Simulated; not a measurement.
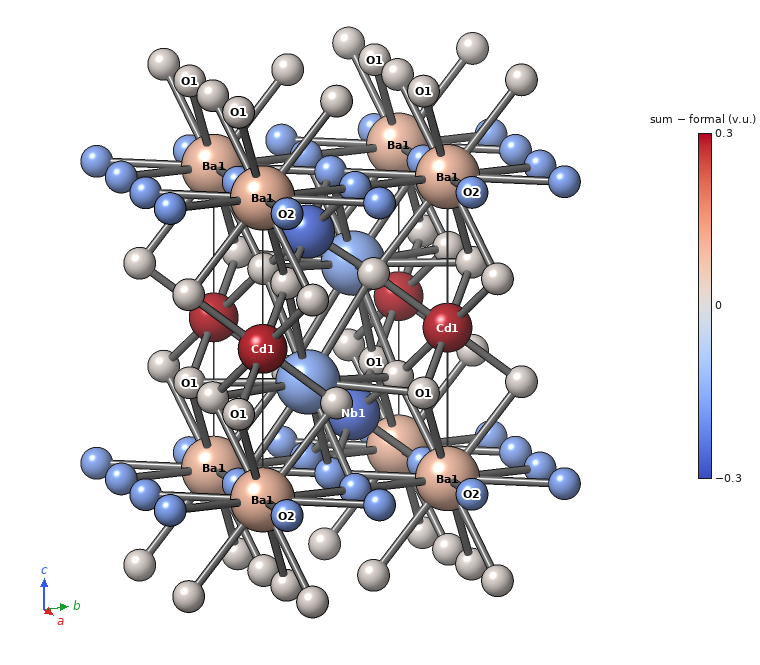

Atoms of Ba3Nb2CdO9 (P-3m1) coloured by their computed bond-valence sum less the size of their formal valence (view slightly off an axis).

Bond valence s = exp((R0 − d)/b), R0 fitted to published crystal structures with b = 0.37 Å; R0 in Å: Ba2+–O 2.279; Nb5+–O 1.908; Cd2+–O 1.893.

Source of the atomic positions: the geometry relaxed with DFT, r2SCAN, plane waves, PAW.

```yaml
crystal:
  lattice:
    - [5.89090, 0.00000, 0.00000]
    - [-2.94545, 5.10167, 0.00000]
    - [0.00000, 0.00000, 7.27196]
  atoms:
    - { symbol: Ba, position: [0.00000, 0.00000, 0.00000] }
    - { symbol: Ba, position: [0.33333, 0.66667, 0.66753] }
    - { symbol: Ba, position: [0.66667, 0.33333, 0.33247] }
    - { symbol: Nb, position: [0.33333, 0.66667, 0.17002] }
    - { symbol: Nb, position: [0.66667, 0.33333, 0.82998] }
    - { symbol: Cd, position: [0.00000, 0.00000, 0.50000] }
    - { symbol: O, position: [0.17665, 0.82335, 0.31415] }
    - { symbol: O, position: [0.82335, 0.17665, 0.68585] }
    - { symbol: O, position: [0.17665, 0.35330, 0.31415] }
    - { symbol: O, position: [0.82335, 0.64670, 0.68585] }
    - { symbol: O, position: [0.64670, 0.82335, 0.31415] }
    - { symbol: O, position: [0.35330, 0.17665, 0.68585] }
    - { symbol: O, position: [0.50000, 0.00000, 0.00000] }
    - { symbol: O, position: [0.00000, 0.50000, 0.00000] }
    - { symbol: O, position: [0.50000, 0.50000, 0.00000] }
```

Site labels: Ba1 at 0.000, 0.000, 0.000; Ba2 at 0.333, 0.667, 0.668; Nb1 at 0.333, 0.667, 0.170; Cd1 at 0.000, 0.000, 0.500; O1 at 0.177, 0.823, 0.314; O2 at 0.500, 0.000, 0.000.

Q: Which site departs most from its formal valence?

A: Cd1, whose sum is 2.28 against 2: it is overbonded, its bonds being short for the ion.

Q: Give the sums of all sites.

A:
```csv
site,"x, y, z",formal valence,bond-valence sum,difference
Ba1,"0.000, 0.000, 0.000",+2,2.09,0.09
Ba2,"0.333, 0.667, 0.668",+2,1.86,-0.14
Nb1,"0.333, 0.667, 0.170",+5,4.76,-0.24
Cd1,"0.000, 0.000, 0.500",+2,2.28,0.28
O1,"0.177, 0.823, 0.314",−2,2.02,0.02
O2,"0.500, 0.000, 0.000",−2,1.84,-0.16
```

Q: Is the structure strained by this measure?

A: The global instability index (root mean square of the differences over all atoms) is 0.15 v.u.: moderate strain, common in real structures.

Time and hardware: the r2SCAN relaxation behind this (15 atoms in its input) took 13 s of wall time on one NVIDIA H100 GPU, with 2 threads of AMD EPYC 7R13 (Zen 3). The host was shared, so the time is rough. The program was a development build.
